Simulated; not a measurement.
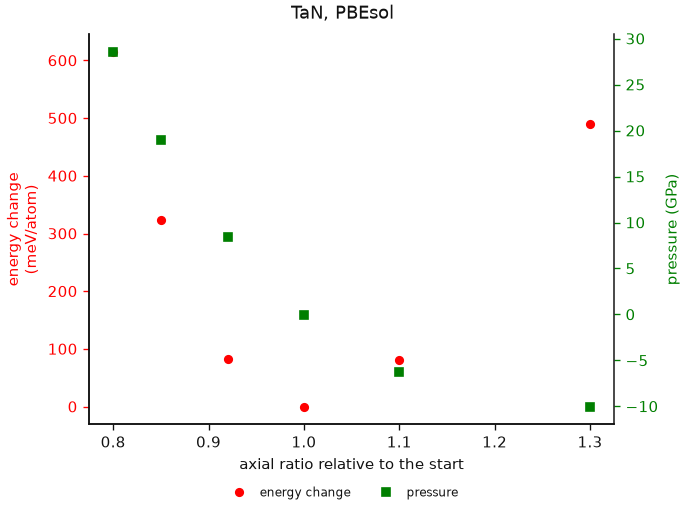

Plotted: energy change and pressure against relative axial ratio for TaN, space group P6/mmm (No. 191).

Starting cell:
```xyz
6
Lattice="5.2051 0.0000 0.0000 -2.6025 4.5077 0.0000 0.0000 0.0000 2.9036" Properties=species:S:1:pos:R:3 pbc="T T T"
Ta    0.0000    0.0000    0.0000
Ta    0.0000    3.0052    1.4518
Ta    2.6025    1.5026    1.4518
N     2.6025    0.0000    0.0000
N     1.3013    2.2539    0.0000
N    -1.3013    2.2539    0.0000
```

Calculation: deformation of a crystal at fixed volume, lengths along the axis scaled against those across it, fractional coordinates fixed, by plane-wave density functional theory with PAW datasets, free energies less that of the undisturbed cell, pressure positive in compression; scalar-relativistic. Level: PBEsol, no spin polarisation.

- wave cutoff: 420 eV
- k mesh: 12×12×18
- occupations: Gaussian
- smearing width: 0.15 eV
- k shift: (0, 0, 0) (mesh steps)
- start: relaxed
- path: axial
- axis direction: (0, 0, 1) (Cartesian unit vector)

The points at relative axial ratio 0.96, 1.05 and 1.20 are left out of the plot. What values does the calculation give there?

| axial ratio relative to the start | energy change (meV/atom) | pressure (GPa) |
| --- | --- | --- |
| 0.96 | 19 | 3.7 |
| 1.05 | 22 | −3.6 |
| 1.20 | 260 | −9.6 |

Keep in mind: the atomic fractions, and in a volume scan the shape, are frozen while scaling, which makes layered, chain and framework solids too stiff.

Cost: 9 of the runs behind this (PBEsol single point; inputs of 6 atoms) needed 18 to 26 s of wall time each (median 19 s), on one thread of Arm Neoverse V2. Launch command: `dft run input.yaml --threads 1 --pin off --max-ram 2560MiB --backend cpu --events-out ev --progress --plain --runs-dir out`. The hosts were shared with other jobs. The program was a development build.
